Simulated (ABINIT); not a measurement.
## I: optical-spectrum calculation (part 1 of 2)

System: I (Fmmm, 1 atom in the cell).
Method: Kohn-Sham DFT of a periodic cell, PBEsol, PseudoDojo NC SR PBEsol v0.4.1 standard, no spin polarisation (ABINIT 10.8.3).

The structure derives from a Materials Project entry.

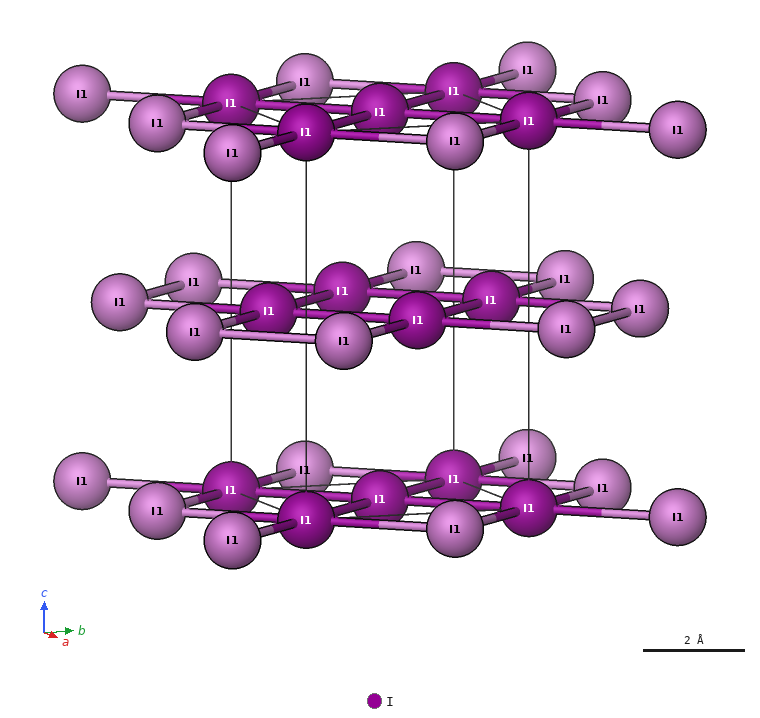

Figure 1. The structure (ball-and-stick view of the cell 4 times as large as that of the calculation, set on its symmetry axes, seen slightly off an axis; neighbours outside the cell are drawn fainter; atoms are numbered from 1 in the order of the input). An atom can appear more than once, as a periodic image. Near neighbours in the periodic cell (some may lie outside the picture): I has 4 I at 3.23 Å.

**Key numbers**

| quantity | value |
| --- | --- |
| outcome | converged |
| space group (tolerance 0.01 Å) | Fmmm (69) |
| electrons treated | 7 |
| free energy | −352.3284 eV |
| Fermi energy | 2.009 eV |
| gap on the k-point mesh | none (metallic) |
| pressure | −1.42 GPa |
| largest force (length of the vector) | under 0.001 eV/Å |
| hardware | 1 thread of AMD EPYC (Zen 3), 32 GiB of memory available, shared host |

**Remarks**

Points of doubt noted for this run: no intraband term. The cell holds an odd number of electrons but the run has no spin polarisation.

**Input**
```
ndtset 3

pp_dirpath "./"
pseudos "I.upf"

acell 8.6356380396 8.4706939383 6.0947712399
rprim
     0.0000000000     0.5176614556     0.8555855407
     0.4890677860     0.0000000000     0.8722457800
     0.6797209226     0.7334708361     0.0000000000
ntypat 1
znucl 53
natom 1
typat 1
chkprim 0
chksymtnons 0
tolsym 1.0e-6
xred
            0.0            0.0            0.0

ecut 31.0

ngkpt 10 10 10
nshiftk 1
shiftk 0.0 0.0 0.0
istwfk *1

ixc -116133

occopt 3
tsmear 0.05 eV

nstep 80

iomode 3
prteig 0
prtebands 0

nband1 8
tolvrs1 1.0e-12
prtden1 1
prtwf1 0
kptopt1 1

iscf2 -3
getden2 1
nband2 16
nbdbuf2 4
tolwfr2 1.0e-12
nstep2 120
prtden2 0
kptopt2 1

optdriver3 8
wfk_task3 "wfk_optics_fullbz"
getwfk3 2
nband3 12
kptopt3 1
prtevk3 1
inclvkb3 2
```

**File optic.abi**
```
&FILES
 ddkfile_1 = 'runo_DS3_1_EVK.nc',
 ddkfile_2 = 'runo_DS3_2_EVK.nc',
 ddkfile_3 = 'runo_DS3_3_EVK.nc',
 wfkfile = 'runo_DS3_WFK.nc'
/
&PARAMETERS
 broadening = 0.005512,
 domega = 0.002,
 maxomega = 0.8,
 scissor = 0.000000,
 tolerance = 0.002
/
&COMPUTATIONS
 num_lin_comp = 3,
 lin_comp = 11,22,33,
 num_nonlin_comp = 0
/
```

Launch command:
```bash
abinit run.abi > log 2>&1
optic optic.abi > optic.log 2>&1
```

**Log**
```
.Version 10.8.3 of ABINIT
 DATASET    1 : space group Fm m m (# 69); Bravais oF (face-center ortho.)
================================================================================
 Values of the parameters that define the memory need for DATASET  1.
     intxc =       0    ionmov =       0      iscf =       7    lmnmax =       6
     lnmax =       6     mgfft =      45  mpssoang =       3    mqgrid =    3001
     natom =       1  nloc_mem =       1    nspden =       1   nspinor =       1
    nsppol =       1      nsym =       8    n1xccc =    2501    ntypat =       1
    occopt =       3   xclevel =       2
       mpw =        2278          nfft =       91125          nkpt =         171
================================================================================
================================================================================

 DATASET    2 : space group Fm m m (# 69); Bravais oF (face-center ortho.)
================================================================================
 Values of the parameters that define the memory need for DATASET  2.
     intxc =       0    ionmov =       0      iscf =      -3    lmnmax =       6
     lnmax =       6     mgfft =      45  mpssoang =       3    mqgrid =    3001
     natom =       1  nloc_mem =       1    nspden =       1   nspinor =       1
    nsppol =       1      nsym =       8    n1xccc =    2501    ntypat =       1
    occopt =       3   xclevel =       2
       mpw =        2278          nfft =       91125          nkpt =         171
================================================================================
================================================================================

 DATASET    3 : space group Fm m m (# 69); Bravais oF (face-center ortho.)
================================================================================
 Values of the parameters that define the memory need for DATASET  3.
     intxc =       0    ionmov =       0      iscf =       7    lmnmax =       6
     lnmax =       6     mgfft =      45  mpssoang =       3    mqgrid =    3001
     natom =       1  nloc_mem =       1    nspden =       1   nspinor =       1
    nsppol =       1      nsym =       8    n1xccc =    2501    ntypat =       1
    occopt =       3   xclevel =       2
       mpw =        2278          nfft =       91125          nkpt =         171
================================================================================
================================================================================

--------------------------------------------------------------------------------
------------- Echo of variables that govern the present computation ------------
--------------------------------------------------------------------------------
 -outvars: echo values of preprocessed input variables --------
            acell      8.6356380396E+00  8.4706939383E+00  6.0947712399E+00 Bohr
              amu      1.26904470E+02
          chkprim           0
      chksymtnons           0
             ecut      3.10000000E+01 Hartree
           getden1          0
           getden2          1
           getden3          0
           getwfk1          0
           getwfk2          0
           getwfk3          2
             iscf1          7
             iscf2         -3
             iscf3          7
                       outvar_i_n : Printing only first  50 k-points.
              ixc     -116133
           jdtset        1    2    3
                       outvar_i_n : Printing only first  50 k-points.
         kptrlatt       10    0    0      0   10    0      0    0   10
          kptrlen      6.09477124E+01
            natom           1
            nband1          8
            nband2         16
            nband3         12
           nbdbuf1          0
           nbdbuf2          4
           nbdbuf3          0
           ndtset           3
            ngfft          45      45      45
             nkpt         171
            nstep1         80
            nstep2        120
            nstep3         80
             nsym           8
           ntypat           1
                       prtocc : prtvol=0, do not print more k-points.
                       prtocc : prtvol=0, do not print more k-points.
                       prtocc : prtvol=0, do not print more k-points.
           occopt           3
        optdriver1          0
        optdriver2          0
        optdriver3          8
           prtden1          1
           prtden2          0
           prtden3          1
        prtebands           0
           prteig           0
           prtevk1          0
           prtevk2          0
           prtevk3          1
            prtwf1          0
            prtwf2          1
            prtwf3          1
            rprim      0.0000000000E+00  5.1766145560E-01  8.5558554070E-01
                       4.8906778600E-01  0.0000000000E+00  8.7224578000E-01
                       6.7972092260E-01  7.3347083610E-01  0.0000000000E+00
          spgroup          69
           tolsym      1.00000000E-06
           tolvrs1     1.00000000E-12
           tolvrs2     0.00000000E+00
           tolvrs3     0.00000000E+00
           tolwfr1     0.00000000E+00
           tolwfr2     1.00000000E-12
           tolwfr3     0.00000000E+00
           tsmear      1.83746611E-03 Hartree
            typat      1
         wfk_task1          0
         wfk_task2          0
         wfk_task3          7
                       outvars : Printing only first  50 k-points.
            znucl       53.00000

================================================================================

 chkinp: Checking input parameters for consistency, jdtset=   1.

 chkinp: Checking input parameters for consistency, jdtset=   2.

 chkinp: Checking input parameters for consistency, jdtset=   3.

================================================================================
== DATASET  1 ==================================================================

--- !DatasetInfo
iteration_state: {dtset: 1, }
dimensions: {natom: 1, nkpt: 171, mband: 8, nsppol: 1, nspinor: 1, nspden: 1, mpw: 2278, }
cutoff_energies: {ecut:  31.0, pawecutdg:  -1.0, }
electrons: {nelect:   7.00000000E+00, charge:   0.00000000E+00, occopt:   3.00000000E+00, tsmear:   1.83746611E-03, }
meta: {optdriver: 0, ionmov: 0, optcell: 0, iscf: 7, paral_kgb: 0, }
...

 Real(R)+Recip(G) space primitive vectors, cartesian coordinates (Bohr,Bohr^-1):
 R(1)=  0.0000000  4.4703370  7.3885270  G(1)= -0.1206930  0.1118484  0.0676725
 R(2)=  4.1427435  0.0000000  7.3885270  G(2)=  0.1206930 -0.1118484  0.0676725
 R(3)=  4.1427435  4.4703370  0.0000000  G(3)=  0.1206930  0.1118484 -0.0676725
 Unit cell volume ucvol=  2.7366305E+02 bohr^3
 Angles (23,13,12)=  7.05836908E+01  6.76855441E+01  4.17307651E+01 degrees

 getcut: wavevector=  0.0000  0.0000  0.0000  ngfft=  45  45  45
         ecut(hartree)=     31.000   => boxcut(ratio)=   2.03300

--- Pseudopotential description ------------------------------------------------
- pspini: atom type   1  psp file is ./I.upf
  53.00000   7.00000  180301                  znucl, zion, pspdat
12 -116133 2 -1 1182                          pspcod,pspxc,lmax,lloc,mmax
     nproj     2     2     2

   1.26996692E+02                                ecore*ucvol(ha*bohr**3)
--------------------------------------------------------------------------------

================================================================================

--- !BeginCycle
iteration_state: {dtset: 1, }
solver: {iscf: 7, nstep: 80, nline: 4, wfoptalg: 0, }
tolerances: {tolvrs: 1.00E-12, }
...

     iter   Etot(hartree)      deltaE(h)  residm     vres2
 ETOT  1  -12.942855982081    -1.294E+01 4.261E-02 1.334E+01
 ETOT  2  -12.947804054950    -4.948E-03 1.014E-02 7.892E-01
 ETOT  3  -12.947827360501    -2.331E-05 6.542E-04 8.927E-02
 ETOT  4  -12.947829837217    -2.477E-06 6.847E-04 2.122E-03
 ETOT  5  -12.947829904009    -6.679E-08 5.065E-04 3.116E-05
 ETOT  6  -12.947829905396    -1.387E-09 4.971E-04 7.555E-08
 ETOT  7  -12.947829905398    -2.565E-12 2.577E-04 3.009E-09
 ETOT  8  -12.947829905399    -1.155E-13 1.827E-04 6.983E-11
 ETOT  9  -12.947829905399    -7.105E-15 1.272E-04 8.855E-13

 At SCF step    9       vres2   =  8.85E-13 < tolvrs=  1.00E-12 =>converged.
```
